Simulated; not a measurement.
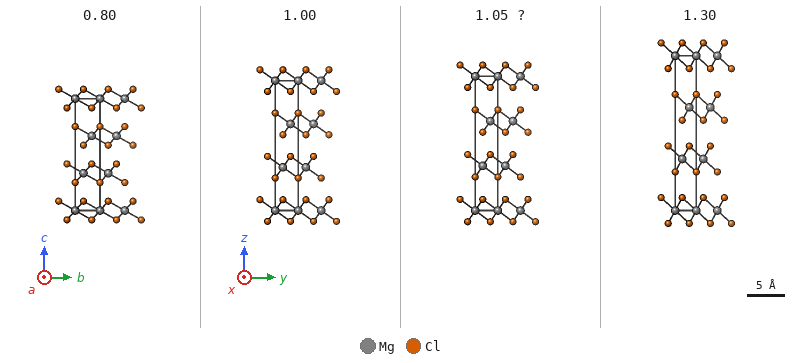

A scan of solid MgCl2 (R-3m): the ratio of the cell's length along z to its lengths across, counted as 1 for the reference, is changed at fixed volume (a c/a path), with the atoms kept at their fractional coordinates. x, y and z are the Cartesian axes of the input. Style: ball-and-stick. Shown: the conventional cell (3 times the calculation's cell), repeated 2 × 2 × 1 with one cell outlined, along the a axis. Lengths and directions refer to the drawn axes.

Theory: DFT PBE+D3(BJ), scalar-relativistic, plane waves, PAW. Settings: plane-wave cutoff 420 eV; k-point mesh 9 × 9 × 9; occupations gaussian; smearing width 0.05 eV; no spin polarisation. Energies (free energies at the smearing named) are counted from the cell as listed in its source, which wasn't relaxed.

```
axial ratio over its reference value  ΔE (meV/atom)
                                0.80           51.2
                                0.85           20.6
                                0.92           −2.5
                                0.96           −5.1
                                1.00            0.0
                                1.05              ?
                                1.10           45.5
                                1.20          136.3
                                1.30          270.0
```

One row is withheld. What is its energy?

A straight line between the two neighbours gives 22.8 meV/atom. A cubic through the four nearest rows (0.96, 1.00, 1.10, 1.20) gives, with Lagrange weights, (−0.2790)(−5.1) + (0.8437)(0.0) + (0.4821)(45.5) + (−0.0469)(136.3) = 17.0 meV/atom. The calculation gives 17.0 meV/atom, so the cubic is right to the digits shown and the straight line 5.8 meV/atom too high, as the curve bends upwards here.

The whole profile:

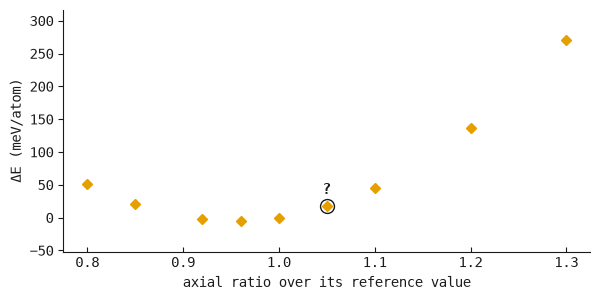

Cost: 9 of the runs behind this (PBE+D3(BJ) single point; inputs of 3 atoms) took 4.4 to 5.3 s of wall time each (median 4.8 s), on one thread (processor not recorded). Launch command: `dft run input.yaml --threads 1 --pin off --max-ram 1228MiB --backend cpu --events-out ev --progress --plain --runs-dir out`. The program was a development build.
